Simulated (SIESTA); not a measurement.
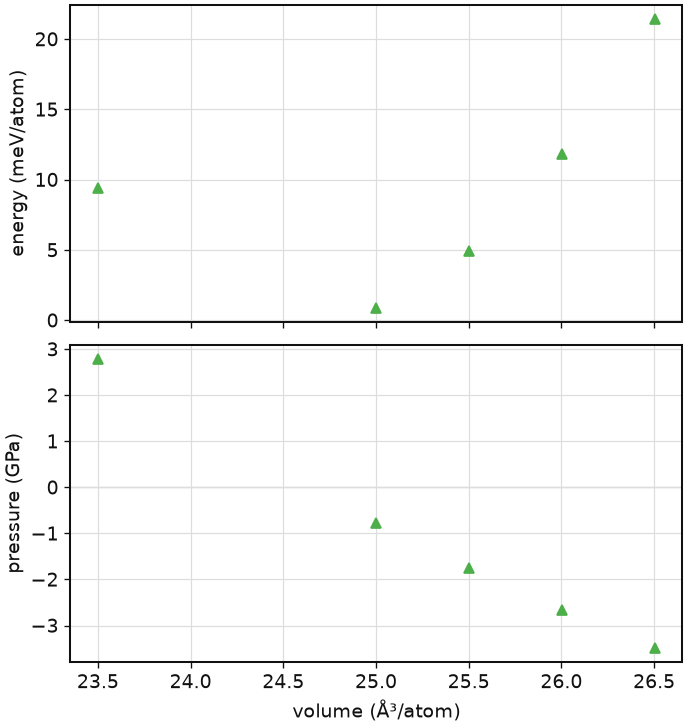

Plotted: energy and pressure against volume for Sc, space group P6_3/mmc (No. 194).

Cell as given: a = 3.309 Å, b = 3.309 Å, c = 5.273 Å, α = 90.00°, β = 90.00°, γ = 120.00°; 2 atoms.

Computed with SIESTA 5.4.2: DFT in numerical atomic orbitals with pseudopotentials, no spin polarisation; energies at scaled volumes of the given cell, shape and fractions fixed, counted from the fit's minimum, third-order Birch-Murnaghan fit. Level: PBE.

```
         setting                                                                     value
          k mesh                                                                     9×9×5
     occupations                                                               Fermi–Dirac
  smearing width                                                                   0.05 eV
      potentials  PseudoDojo 0.4 standard, converted to PSML, two zetas on semicore shells
program settings                                             basis DZP, mesh cutoff 800 Ry
```

The points at volume 24.00 Å³/atom and 24.50 Å³/atom are left out of the plot. What values does the calculation give there?

```json
{"volume (Å³/atom)": "24.00", "energy (meV/atom)": "2.84", "pressure (GPa)": "1.48"}
{"volume (Å³/atom)": "24.50", "energy (meV/atom)": "0.12", "pressure (GPa)": "0.29"}
```

Caveats: mulliken charges mean little with such far-reaching orbitals; the atomic fractions, and in a volume scan the shape, are frozen while scaling, which makes layered, chain and framework solids too stiff.

Run time: a run of the PBE equation of state behind this (2 atoms in its input) took 22 min (wall time) on one thread of Intel Xeon at 2.5 GHz (Skylake/Cascade Lake). The host was shared with other jobs.
